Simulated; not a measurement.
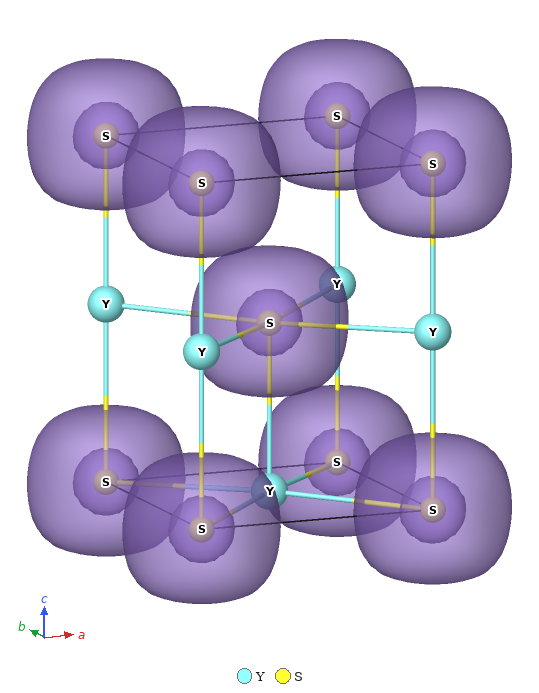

Figure. YS. Isosurface of the electron localisation function at 0.65 (purple), seen slightly off an axis. Core shells and regions of very low density are left out. Sticks mark near contacts.

Space group I4mm; changed on purpose from its base cell (all Y atoms moved +0.075 Å, as atom 1 towards its neighbour atom 2 (S) at 2.744 A); not relaxed (largest force 0.6 eV/Å); computed without spin polarisation.

Computed with an electronic-structure code, DFT PBEsol, scalar-relativistic, plane waves, PAW.

Core electrons are frozen (PAW), and the valence fields are smoothed inside the atomic spheres.

Describe the localisation domains.

At this value the surface marks out two regions wrapped around S (the valence shell of each), counted in one cell of 4 atoms. Any copies at cell faces, edges or corners count once. Along the contacts the grid gives the following. Y–S (2.67 Å): the ELF peaks at about 0.85 in the valence shell of S, 0.8 Å from its nucleus, and is about 0.20 at the midpoint: no localised pair shows between them. Y–S (2.74 Å): the ELF peaks at about 0.85 in the valence shell of S, 0.8 Å from its nucleus, and is about 0.20 at the midpoint; no localised pair shows between them.

Metal or insulator at this level of theory?

It has no gap at the Fermi level in this calculation.

The PBEsol single point behind this (2 atoms in its input) took 29 s on one thread of Arm Neoverse V1, with a peak memory of 0.47 GiB. Command: `dft run input.yaml --threads 1 --pin off --max-ram 2560MiB --backend cpu --events-out ev --progress --plain --runs-dir out`. The host was shared with other jobs. The program was a development build.
